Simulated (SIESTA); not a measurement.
**As: 7 runs along one coordinate**

System: As (2 atoms in the cell).
Method: Kohn-Sham DFT of a periodic cell, LDA, PseudoDojo 0.4 standard, converted to PSML, no spin polarisation (SIESTA 5.4.2).

The 7 runs differ only in the geometry, by an even scaling of the cell at fixed fractional positions. The structure derives from an entry of the Crystallography Open Database.

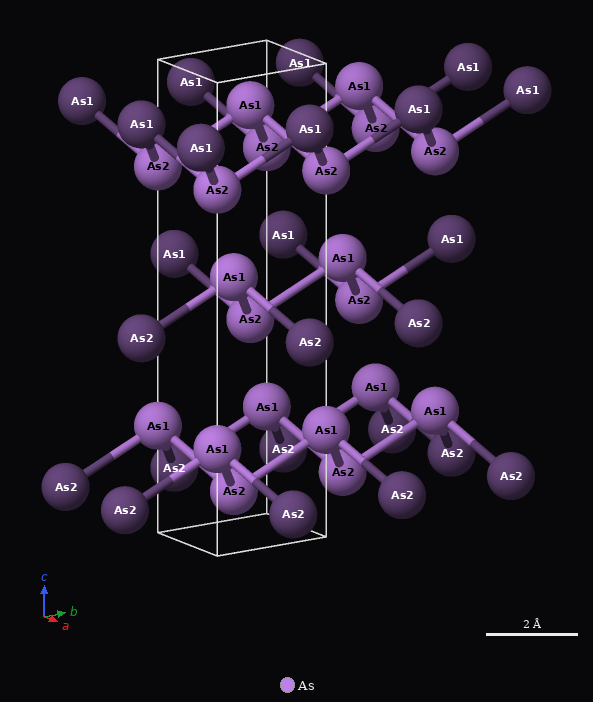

Figure 1. The structure of run 4 (ball-and-stick view of the cell 3 times as large as that of the calculation, set on its symmetry axes, repeated 1 × 2 × 1, seen slightly off an axis; neighbours outside the cell are drawn fainter; atoms are numbered from 1 in the order of the input). An atom can appear more than once, as a periodic image.

**Input of run 4**
```
SystemName                      Arsenolamprite
SystemLabel                     As
NumberOfSpecies                 1
NumberOfAtoms                   2
%block ChemicalSpeciesLabel
  1  33 As
%endblock ChemicalSpeciesLabel

LatticeConstant                 1.0 Ang
%block LatticeVectors
     1.8807968987     1.0858785957     3.5140619945
    -1.8807968987     1.0858785957     3.5140619945
     0.0000000000    -2.1717571915     3.5140619945
%endblock LatticeVectors
AtomicCoordinatesFormat         Fractional
%block AtomicCoordinatesAndAtomicSpecies
     0.2260000000     0.2260000000     0.2260000000  1  As
     0.7740000000     0.7740000000     0.7740000000  1  As
%endblock AtomicCoordinatesAndAtomicSpecies

%block kgrid.MonkhorstPack
    9   0   0  0.0
    0   9   0  0.0
    0   0   9  0.0
%endblock kgrid.MonkhorstPack
XC.Functional                   LDA
XC.Authors                      PW92
PAO.BasisSize                   DZP
PAO.EnergyShift                 0.003 Ry
Mesh.Cutoff                     500 Ry
OccupationFunction              FD
ElectronicTemperature           0.05 eV
MaxSCFIterations                120
SCF.MustConverge                false
SCF.Mixer.Method                Pulay
SCF.Mixer.Weight                0.25
SCF.Mixer.History               8
SCF.DM.Tolerance                5.0e-05
SCF.H.Tolerance                 1.0e-03 eV
WriteForces                     true
Charge.Mulliken                 end
%block PAO.Basis
  As 4
  n=4 0 2
    5.501 0.000
  n=4 1 2
    7.297 0.000
  n=3 2 2
    2.890 0.000
  n=4 2 1
    7.297
%endblock PAO.Basis
```

Command:
```bash
siesta As.fdf > As.out 2>&1
```

Run 2 differs from it as follows:
```diff
-     1.8807968987     1.0858785957     3.5140619945
-    -1.8807968987     1.0858785957     3.5140619945
-     0.0000000000    -2.1717571915     3.5140619945
+     1.8553776084     1.0712027616     3.4665688483
+    -1.8553776084     1.0712027616     3.4665688483
+     0.0000000000    -2.1424055233     3.4665688483
```

**Results, with one run withheld**

```csv
run,volume per atom (Å³),"free energy per atom, from the lowest run given (meV)",pressure (GPa)
1,20.239,27.74,6.46
2,20.669,?,?
3,21.100,4.13,2.46
4,21.530,0.00,0.69
5,21.961,0.25,−0.86
6,22.392,4.57,−2.28
7,22.822,12.48,−3.57
```

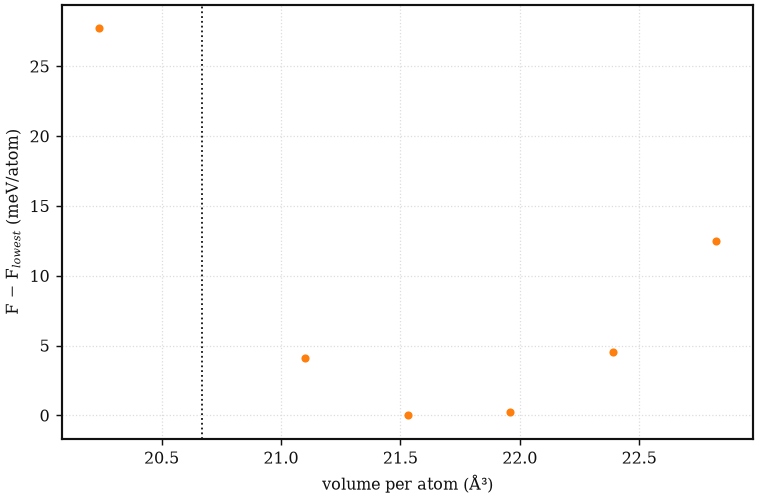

Figure 2. Free energy per atom of the runs given; the dotted line marks run 2.

Fit the runs given and predict run 2.

A cubic polynomial in V^(−2/3) (the Birch–Murnaghan form), fitted to the 6 runs given, misses them by at most 0.02 meV per atom. With x = V^(−2/3) − 0.12875 Å⁻², it reads F = −0.36091 + 402.4 x + 7.3688e+05 x² + 3.5387e+05 x³ (meV per atom). At run 2 it gives 13.23 meV per atom, and the run itself gives 13.21. The slope of the fit gives a pressure −dF/dV of 4.36 GPa there, and the run prints 4.34 GPa. The fit has its minimum at 21.715 Å³ per atom, where V d²F/dV² gives 79.7 GPa. Cell shape and fractional positions are held, so this is the stiffness under even scaling; the relaxed bulk modulus wasn't computed.

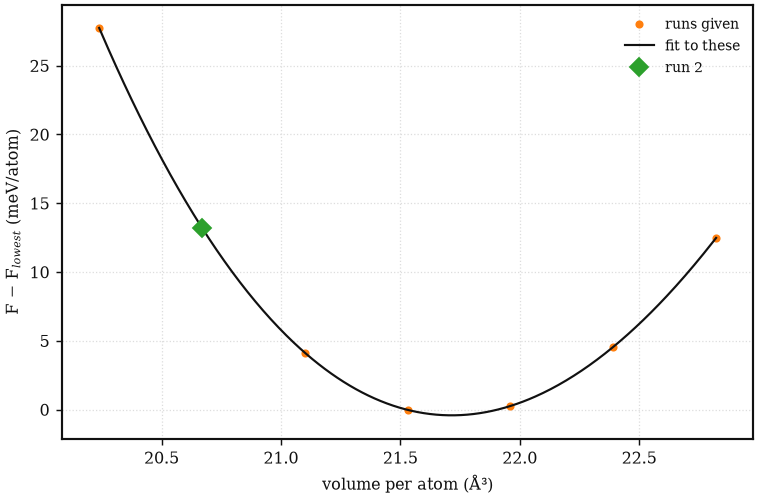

Figure 3. The fit and the withheld run.

**Some lines of the output (run 2)**
```
[...]
outcell: Cell volume (Ang**3)        :     41.3385
stepf: Fermi-Dirac step function
siesta: Etot    =     -5766.290882
siesta: FreeEng =     -5766.292351
        iscf     Eharris(eV)        E_KS(eV)     FreeEng(eV)     dDmax    Ef(eV) dHmax(eV)
siesta: E_KS(eV) =            -5766.3383
siesta: E_KS - E_eggbox =     -5766.3383
siesta: Etot    =     -5766.338334
siesta: FreeEng =     -5766.340008
siesta:         Fermi =      -4.183922
siesta: Cell volume =         41.338534 Ang**3
    Orbital volume contribution        =           1.758053 eV
```

Notes: Points of doubt noted for this run: mulliken charges mean little with such far-reaching orbitals. With a small basis of atomic orbitals these values can differ much from converged plane-wave results.

Cost: 7 timed runs behind this (LDA single point; inputs of 2 atoms) took 25 to 30 s of wall time each (median 26 s), on one thread of Arm Neoverse V1. Launch command of the longest: `siesta < As.fdf > As.out 2>&1`. The hosts were shared, so the times are rough.
